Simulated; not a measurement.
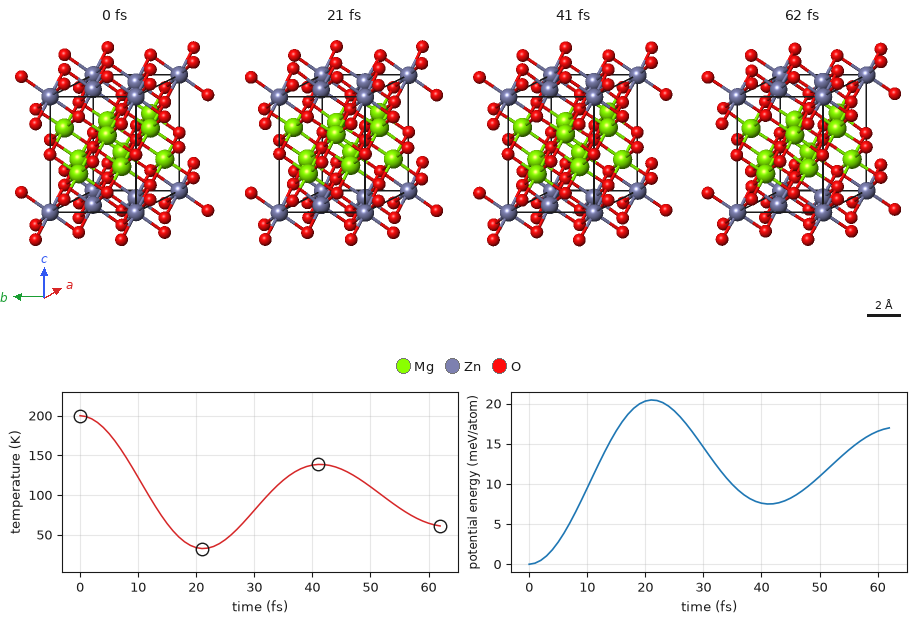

First-principles dynamics of an 18-atom cell of Mg2ZnO3 (set up in P-3m1), 62 fs long. Frames and the history of the run. The picture is a ball-and-stick view of the simulation cell, seen from a free direction. Bonds to atoms that aren't drawn are left out.

Method: DFT PBEsol, scalar-relativistic, plane waves, PAW. Run with plane-wave cutoff 420 eV; k-point mesh 2 × 2 × 2; Fermi-Dirac smearing 0.02 eV; constant energy (NVE); velocities drawn for 200 K; time step 1 fs.

Input file:
```yaml
crystal:
  lattice:
    - [4.5494978865, -2.6266538294, 0.0]
    - [0.0, 5.2533076588, 0.0]
    - [0.0, 0.0, 7.403316]
  atoms:
    - { symbol: Mg, position: [0.0, 0.3333333333, 0.6658] }
    - { symbol: Mg, position: [0.6666666667, 0.6666666667, 0.6658] }
    - { symbol: Mg, position: [0.3333333333, 1.0, 0.6658] }
    - { symbol: Mg, position: [0.3333333333, 0.3333333333, 0.3342] }
    - { symbol: Mg, position: [0.0, 0.6666666667, 0.3342] }
    - { symbol: Mg, position: [0.6666666667, 1.0, 0.3342] }
    - { symbol: Zn, position: [0.0, 0.0, 0.0] }
    - { symbol: Zn, position: [0.6666666667, 0.3333333333, 0.0] }
    - { symbol: Zn, position: [0.3333333333, 0.6666666667, 0.0] }
    - { symbol: O, position: [0.0, 0.3333333333, 0.172619] }
    - { symbol: O, position: [0.6666666667, 0.6666666667, 0.172619] }
    - { symbol: O, position: [0.3333333333, 1.0, 0.172619] }
    - { symbol: O, position: [0.3333333333, 0.3333333333, 0.827381] }
    - { symbol: O, position: [0.0, 0.6666666667, 0.827381] }
    - { symbol: O, position: [0.6666666667, 1.0, 0.827381] }
    - { symbol: O, position: [0.0, 0.0, 0.5] }
    - { symbol: O, position: [0.6666666667, 0.3333333333, 0.5] }
    - { symbol: O, position: [0.3333333333, 0.6666666667, 0.5] }
basis:
  ecutwfc: 420
kpoints:
  mp_grid: { grid: [2, 2, 2], shift: [0.5, 0.5, 0.5] }
hamiltonian:
  xc: pbesol
scf:
  occupations: { method: fermi_dirac, width: 0.02 }
  lower_state_search: "off"
  convergence: { dr2_threshold: 1.0e-07 }
output:
  forces: true
  stress: true
md:
  timestep: 1.0
  n_steps: 62
  ensemble: nve
  temperature: 200.0
  initial_velocities: maxwell_boltzmann
  seed: 8431
```

Run as
```bash
dft run input.yaml --threads 4 --pin off --max-ram 5120MiB --backend cpu --events-out ev --progress --plain --runs-dir out
```

Q: What happens in this trajectory?

A: The mean temperature in the second half is 107 K (standard deviation 26 K). The potential energy still changes at the end, so equilibrium isn't shown. The potential energy in the second half lies on average 11.4 meV per atom above the first frame. The mean pressure there is −5.0 GPa. Root-mean-square distances from the starting positions over the second half, with the common drift of all atoms taken out: Zn 0.08 Å, Mg 0.06 Å, O 0.05 Å. The run lasts only 62 fs, too short to tell vibration from diffusion.

The run took roughly 6 core-minutes on a shared host.
